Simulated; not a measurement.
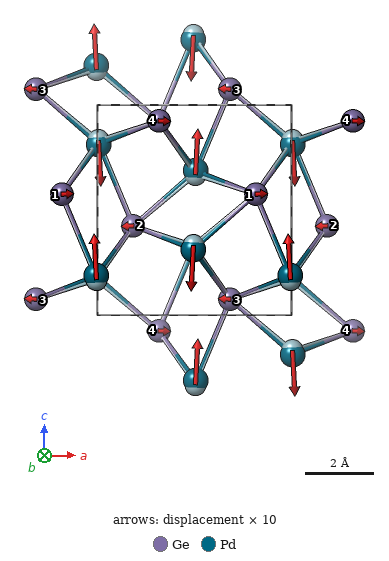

This is a relaxation of crystalline GePd (set up in Pnma). The starting structure is drawn faded, the final one solid; red arrows show the displacements, 10 times their true length.

A ball-and-stick model of the cell of the calculation, seen along the b axis.

Case: the database's cell, atoms relaxed.

All numbers below come from DFT PBE, scalar-relativistic, plane waves, PAW. Settings: plane-wave cutoff 420 eV; k-point mesh 6 × 10 × 6; occupations gaussian; smearing width 0.1 eV; no spin polarisation; atoms relaxed in a fixed cell; force threshold 0.01 eV/Å; at most 40 steps.

Atoms of which element are displaced furthest, and by how much?

Answer. Palladium: up to 0.14 Å, against 0.04 Å for germanium.

Describe the change and its energy.

Answer. The energy falls by 91.6 meV per atom in 3 accepted moves (4 points after the start). Largest force component: 2.4 eV/Å at the start, 0.0062 eV/Å at the end. 1 step only repeated the SCF at the same geometry. The largest moves, 0.14 Å, are those of Pd atoms. By element the largest moves are Pd 0.14 Å, Ge 0.04 Å. The cell doesn't change. Among the contacts that change: Pd–Pd 2.711 → 2.933 Å, Ge–Pd 2.774 → 2.628 Å, Ge–Pd 2.365 → 2.495 Å, Ge–Pd 2.632 → 2.532 Å. Among the angles between lasting bonds that change: Pd–Ge–Pd 82.8° → 86.9°, Ge–Pd–Ge 82.8° → 86.9°, Ge–Pd–Ge 152.6° → 156.6°. The space group stays Pnma (No. 62). The run took 110 s on 2 threads of Arm Neoverse V2, on a shared host, peak memory 0.88 GiB.
